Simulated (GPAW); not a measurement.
# SrAl2Si2 (P-3m1) in GPAW: relaxation of cell and atoms with PBEsol+D3

Aim: the relaxation of cell and atoms of SrAl2Si2 with PBEsol+D3.

Everything below comes from runs of GPAW 26.7.0. Logs are shortened: lines on timing, memory, paths and dates and some standing lists are left out, and cuts for length are marked. The log counts tension as positive stress, the text compression.

## (1) Starting point

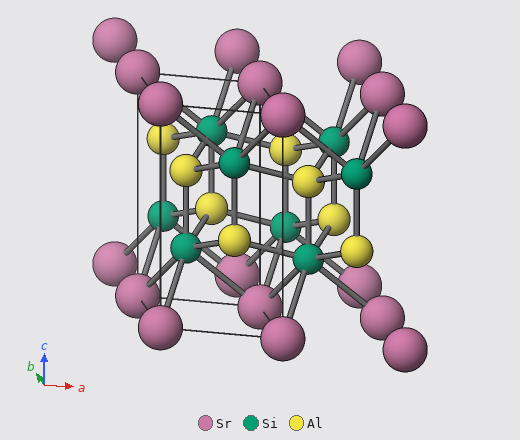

The structure, seen slightly off an axis (strontium pink, silicon teal, aluminium yellow).

The cell is a database's computed one.

## (2) Relaxation of cell and atoms, PBEsol+D3, target pressure -2 GPa, at which the enthalpy is minimised

Contents of run.py:

```python
from ase.calculators.mixing import SumCalculator
from ase.filters import FrechetCellFilter
from ase.io import write
from ase.optimize import FIRE
from ase.spacegroup import crystal
from ase.units import GPa
from dftd3.ase import DFTD3
from gpaw import GPAW, PW, setup_paths

setup_paths.insert(0, '.')

# Sr 1a
# Si 2d
# Al 2d
atoms = crystal(['Sr', 'Si', 'Al'],
                basis=[[0.0, 0.0, 0.0],
                       [0.3333333333, 0.6666666667, 0.27806265],
                       [0.3333333333, 0.6666666667, 0.62409557]],
                spacegroup=164, setting=1,  # P-3m1
                cellpar=[4.19038511, 4.19038511, 7.43921561, 90.0, 90.0, 120.0],
                primitive_cell=True)

calc = GPAW(mode=PW(600),
            xc='PBEsol',
            kpts={'size': (5, 5, 3), 'gamma': True},
            occupations={'name': 'fermi-dirac', 'width': 0.05},
            nbands=24,
            convergence={'density': 1e-05, 'energy': 1e-05},
            maxiter=150,
            txt='gpaw.txt')
atoms.calc = SumCalculator([calc, DFTD3(method='pbesol', damping='d3zero')])
opt = FIRE(FrechetCellFilter(atoms, scalar_pressure=-2 * GPa), trajectory='relax.traj', logfile='-')
done = opt.run(fmax=0.02, steps=60)
calc.write('gs.gpw')
write('result.traj', atoms)
print('Converged:', done)
print('Cell:', atoms.cell.cellpar().round(4))
print('Volume:', round(atoms.get_volume(), 4))
print(atoms.get_scaled_positions().round(5))
```

Potentials or basis: PAW data sets generated in the run's folder for this functional, pw.

Run with:

```console
> gpaw-setup -f PBEsol Al Si Sr
> OMP_NUM_THREADS=1 python run.py
```

gpaw.txt:

```text
__  _  _
 | _ |_)|_||  |
 |__||  | ||/\| - 26.7.0

Input parameters:
  mode=PW(ecut=600.0),
  convergence={'density': 1e-05, 'energy': 1e-05},
  kpts=MonkhorstPack(size=(5, 5, 3), gamma=True),
  maxiter=150,
  nbands=24,
  occupations=Occupations(name='fermi-dirac', width=0.05),
  xc=XC(name='PBEsol')

Diagonalizing LCAO Hamiltonian
Converting LCAO to pw mode

         Al  Si

         Si  Al

       Sr

Atoms  # Å, Bohr magnetons
|   | symbol |         x |        y |        z |    initial magnetic moments |
|---|--------|-----------|----------|----------|-----------------------------|
| 0 |     Sr |  0.000000 | 0.000000 | 0.000000 | ( 0.0000,  0.0000,  0.0000) |
| 1 |     Si | -0.000000 | 2.419320 | 2.068568 | ( 0.0000,  0.0000,  0.0000) |
| 2 |     Si |  2.095193 | 1.209660 | 5.370648 | ( 0.0000,  0.0000,  0.0000) |
| 3 |     Al | -0.000000 | 2.419320 | 4.642782 | ( 0.0000,  0.0000,  0.0000) |
| 4 |     Al |  2.095193 | 1.209660 | 2.796434 | ( 0.0000,  0.0000,  0.0000) |

Unit cell  # Å
| periodic |         x |        y |        z |  lengths |     angles |
|----------|-----------|----------|----------|----------|------------|
|      yes |  4.190385 | 0.000000 | 0.000000 | 4.190385 |  90.000000 |
|      yes | -2.095193 | 3.628980 | 0.000000 | 4.190385 |  90.000000 |
|      yes |  0.000000 | 0.000000 | 7.439216 | 7.439216 | 120.000000 |

Number of symmetries: 12
Symmetry operations  # r_c * U_cc + t_c -> r_c
|    | kind |            matrix            |
|----|------|------------------------------|
|  0 |  σ   |  1, 1, 0,  0,-1, 0,  0, 0, 1 |
|  1 |  S6  |  1, 1, 0, -1, 0, 0,  0, 0,-1 |
|  2 |  E   |  1, 0, 0,  0, 1, 0,  0, 0, 1 |
|  3 |  C2  |  1, 0, 0, -1,-1, 0,  0, 0,-1 |
|  4 |  C2  |  0, 1, 0,  1, 0, 0,  0, 0,-1 |
|  5 |  C3  |  0, 1, 0, -1,-1, 0,  0, 0, 1 |
|  6 |  S6  |  0,-1, 0,  1, 1, 0,  0, 0,-1 |
|  7 |  σ   |  0,-1, 0, -1, 0, 0,  0, 0, 1 |
|  8 |  σ   | -1, 0, 0,  1, 1, 0,  0, 0, 1 |
|  9 |  i   | -1, 0, 0,  0,-1, 0,  0, 0,-1 |
| 10 |  C3  | -1,-1, 0,  1, 0, 0,  0, 0, 1 |
| 11 |  C2  | -1,-1, 0,  0, 1, 0,  0, 0,-1 |
[... 234 lines left out ...]
         Si  Al

       Sr

Atoms  # Å, Bohr magnetons
|   | symbol |         x |        y |        z |    initial magnetic moments |
|---|--------|-----------|----------|----------|-----------------------------|
| 0 |     Sr |  0.000000 | 0.000000 | 0.000000 | ( 0.0000,  0.0000,  0.0000) |
| 1 |     Si | -0.000000 | 2.419603 | 2.067111 | ( 0.0000,  0.0000,  0.0000) |
| 2 |     Si |  2.095437 | 1.209801 | 5.371087 | ( 0.0000,  0.0000,  0.0000) |
| 3 |     Al | -0.000000 | 2.419603 | 4.641933 | ( 0.0000,  0.0000,  0.0000) |
| 4 |     Al |  2.095437 | 1.209801 | 2.796264 | ( 0.0000,  0.0000,  0.0000) |

Unit cell  # Å
| periodic |         x |         y |         z |  lengths |     angles |
|----------|-----------|-----------|-----------|----------|------------|
|      yes |  4.190875 |  0.000000 |  0.000000 | 4.190875 |  90.000000 |
|      yes | -2.095437 |  3.629404 | -0.000000 | 4.190875 |  90.000000 |
|      yes |  0.000000 | -0.000000 |  7.438198 | 7.438198 | 120.000000 |
[... 248 lines left out ...]
         Si  Al

       Sr

Atoms  # Å, Bohr magnetons
|   | symbol |         x |        y |        z |    initial magnetic moments |
|---|--------|-----------|----------|----------|-----------------------------|
| 0 |     Sr |  0.000000 | 0.000000 | 0.000000 | ( 0.0000,  0.0000,  0.0000) |
| 1 |     Si | -0.000000 | 2.420152 | 2.064280 | ( 0.0000,  0.0000,  0.0000) |
| 2 |     Si |  2.095914 | 1.210076 | 5.371847 | ( 0.0000,  0.0000,  0.0000) |
| 3 |     Al | -0.000000 | 2.420152 | 4.640223 | ( 0.0000,  0.0000,  0.0000) |
| 4 |     Al |  2.095914 | 1.210076 | 2.795904 | ( 0.0000,  0.0000,  0.0000) |

Unit cell  # Å
| periodic |         x |         y |         z |  lengths |     angles |
|----------|-----------|-----------|-----------|----------|------------|
|      yes |  4.191827 |  0.000000 |  0.000000 | 4.191827 |  90.000000 |
|      yes | -2.095914 |  3.630229 | -0.000000 | 4.191827 |  90.000000 |
|      yes |  0.000000 | -0.000000 |  7.436127 | 7.436127 | 120.000000 |
[... 249 lines left out ...]
         Si  Al

       Sr

Atoms  # Å, Bohr magnetons
|   | symbol |         x |        y |        z |    initial magnetic moments |
|---|--------|-----------|----------|----------|-----------------------------|
| 0 |     Sr |  0.000000 | 0.000000 | 0.000000 | ( 0.0000,  0.0000,  0.0000) |
| 1 |     Si | -0.000000 | 2.420940 | 2.060237 | ( 0.0000,  0.0000,  0.0000) |
| 2 |     Si |  2.096595 | 1.210470 | 5.372686 | ( 0.0000,  0.0000,  0.0000) |
| 3 |     Al | -0.000000 | 2.420940 | 4.637618 | ( 0.0000,  0.0000,  0.0000) |
| 4 |     Al |  2.096595 | 1.210470 | 2.795305 | ( 0.0000,  0.0000,  0.0000) |

Unit cell  # Å
| periodic |         x |         y |         z |  lengths |     angles |
|----------|-----------|-----------|-----------|----------|------------|
|      yes |  4.193190 |  0.000000 |  0.000000 | 4.193190 |  90.000000 |
|      yes | -2.096595 |  3.631409 | -0.000000 | 4.193190 |  90.000000 |
|      yes |  0.000000 | -0.000000 |  7.432923 | 7.432923 | 120.000000 |
[... 2929 lines left out ...]
             Al
         Si

       Sr

Atoms  # Å, Bohr magnetons
|   | symbol |         x |         y |         z |    initial magnetic moments |
|---|--------|-----------|-----------|-----------|-----------------------------|
| 0 |     Sr | -0.000000 | -0.000000 | -0.000000 | ( 0.0000,  0.0000,  0.0000) |
| 1 |     Si | -0.000000 |  2.427946 |  2.024382 | ( 0.0000,  0.0000,  0.0000) |
| 2 |     Si |  2.102663 |  1.213973 |  5.343312 | ( 0.0000,  0.0000,  0.0000) |
| 3 |     Al | -0.000000 |  2.427946 |  4.595866 | ( 0.0000,  0.0000,  0.0000) |
| 4 |     Al |  2.102663 |  1.213973 |  2.771829 | ( 0.0000,  0.0000,  0.0000) |

Unit cell  # Å
| periodic |         x |         y |         z |  lengths |     angles |
|----------|-----------|-----------|-----------|----------|------------|
|      yes |  4.205325 |  0.000000 |  0.000000 | 4.205325 |  90.000000 |
|      yes | -2.102663 |  3.641918 | -0.000000 | 4.205325 |  90.000000 |
|      yes |  0.000000 | -0.000000 |  7.367695 | 7.367695 | 120.000000 |
[... 248 lines left out ...]
             Al
         Si

       Sr

Atoms  # Å, Bohr magnetons
|   | symbol |         x |         y |         z |    initial magnetic moments |
|---|--------|-----------|-----------|-----------|-----------------------------|
| 0 |     Sr | -0.000000 | -0.000000 | -0.000000 | ( 0.0000,  0.0000,  0.0000) |
| 1 |     Si | -0.000000 |  2.427822 |  2.024933 | ( 0.0000,  0.0000,  0.0000) |
| 2 |     Si |  2.102555 |  1.213911 |  5.342983 | ( 0.0000,  0.0000,  0.0000) |
| 3 |     Al | -0.000000 |  2.427822 |  4.596706 | ( 0.0000,  0.0000,  0.0000) |
| 4 |     Al |  2.102555 |  1.213911 |  2.771211 | ( 0.0000,  0.0000,  0.0000) |

Unit cell  # Å
| periodic |         x |         y |         z |  lengths |     angles |
|----------|-----------|-----------|-----------|----------|------------|
|      yes |  4.205110 |  0.000000 |  0.000000 | 4.205110 |  90.000000 |
|      yes | -2.102555 |  3.641732 | -0.000000 | 4.205110 |  90.000000 |
|      yes |  0.000000 | -0.000000 |  7.367917 | 7.367917 | 120.000000 |
[... 248 lines left out ...]
             Al
         Si

       Sr

Atoms  # Å, Bohr magnetons
|   | symbol |         x |         y |         z |    initial magnetic moments |
|---|--------|-----------|-----------|-----------|-----------------------------|
| 0 |     Sr | -0.000000 | -0.000000 | -0.000000 | ( 0.0000,  0.0000,  0.0000) |
| 1 |     Si | -0.000000 |  2.427683 |  2.025563 | ( 0.0000,  0.0000,  0.0000) |
| 2 |     Si |  2.102435 |  1.213841 |  5.342625 | ( 0.0000,  0.0000,  0.0000) |
| 3 |     Al | -0.000000 |  2.427683 |  4.597680 | ( 0.0000,  0.0000,  0.0000) |
| 4 |     Al |  2.102435 |  1.213841 |  2.770508 | ( 0.0000,  0.0000,  0.0000) |

Unit cell  # Å
| periodic |         x |         y |         z |  lengths |     angles |
|----------|-----------|-----------|-----------|----------|------------|
|      yes |  4.204870 |  0.000000 |  0.000000 | 4.204870 |  90.000000 |
|      yes | -2.102435 |  3.641524 | -0.000000 | 4.204870 |  90.000000 |
|      yes |  0.000000 | -0.000000 |  7.368188 | 7.368188 | 120.000000 |
[... 235 lines left out ...]
Forces  # eV/Ang
|        x |        y |        z |
|----------|----------|----------|
|  0.00000 |  0.00000 |  0.00000 |  # Sr   0
|  0.00000 | -0.00000 |  0.01951 |  # Si   1
| -0.00000 |  0.00000 | -0.01951 |  # Si   2
|  0.00000 | -0.00000 |  0.07690 |  # Al   3
| -0.00000 |  0.00000 | -0.07690 |  # Al   4

# Writing to gs.gpw (mode='')
```

Wall time 2.4 min (1 thread of INTEL XEON PLATINUM 8581C at 2.10GHz (Emerald Rapids), shared host); peak memory 0.28 GiB.

Results:

```yaml
Free_energy: -23.7028 eV
Relaxed_volume: 22.56 Å³/atom
Relaxed_cell: a = 4.205 Å, b = 4.205 Å, c = 7.368 Å, α = 90.00°, β = 90.00°, γ = 120.00°
Space_group_after_relaxing_to_0.05_Å: P-3m1 (No. 164)
Energy_change_on_relaxing_the_enthalpy_is_what_falls: -1.7 meV/atom
Ionic_steps: 17
Pressure_after_relaxing: -2.0 GPa
Largest_force_after_relaxing: 0.019 eV/Å
Band_gap_on_the_k_mesh: none (metal or under the smearing width)
Dispersion_energy_per_atom: -0.148 eV
```

Forces on the atoms (eV/Å):
```
Sr   0.000  0.000  0.000
Si   0.000  0.000  0.012
Si   0.000  0.000 -0.012
Al   0.000  0.000  0.019
Al   0.000  0.000 -0.019
```

Stress tensor (GPa, compression positive):
```
-2.04  0.00  0.00
 0.00 -2.04  0.00
 0.00  0.00 -1.96
```

The path:
```tsv
step	energy change (eV)	largest force (eV/Å)	pressure (GPa)	volume (Å³)
1	0.0000	0.1174	-1.89	113.13
2	-0.0003	0.1085	-1.91	113.14
3	-0.0007	0.0912	-1.94	113.16
4	-0.0013	0.0676	-1.99	113.18
5	-0.0018	0.0400	-2.05	113.21
6	-0.0023	0.0118	-2.10	113.22
7	-0.0028	0.0131	-2.14	113.21
8	-0.0035	0.0306	-2.16	113.18
9	-0.0046	0.0395	-2.15	113.11
10	-0.0060	0.0377	-2.12	113.00
11	-0.0078	0.0355	-2.05	112.86
12	-0.0079	0.0347	-2.04	112.86
13	-0.0080	0.0330	-2.04	112.85
14	-0.0081	0.0306	-2.04	112.85
15	-0.0082	0.0274	-2.03	112.84
16	-0.0084	0.0236	-2.02	112.83
17	-0.0086	0.0191	-2.01	112.82
```

Final structure:
```
CELL_PARAMETERS angstrom
4.20487 0.00000 0.00000
-2.10243 3.64152 0.00000
0.00000 0.00000 7.36819
ATOMIC_POSITIONS crystal
Sr 0.00000 0.00000 0.00000
Si 0.33333 0.66667 0.27491
Si 0.66667 0.33333 0.72509
Al 0.33333 0.66667 0.62399
Al 0.66667 0.33333 0.37601
```

Caveat: the grids may change between steps; pairwise dispersion overbinds metals, which lowers pressure and volume.
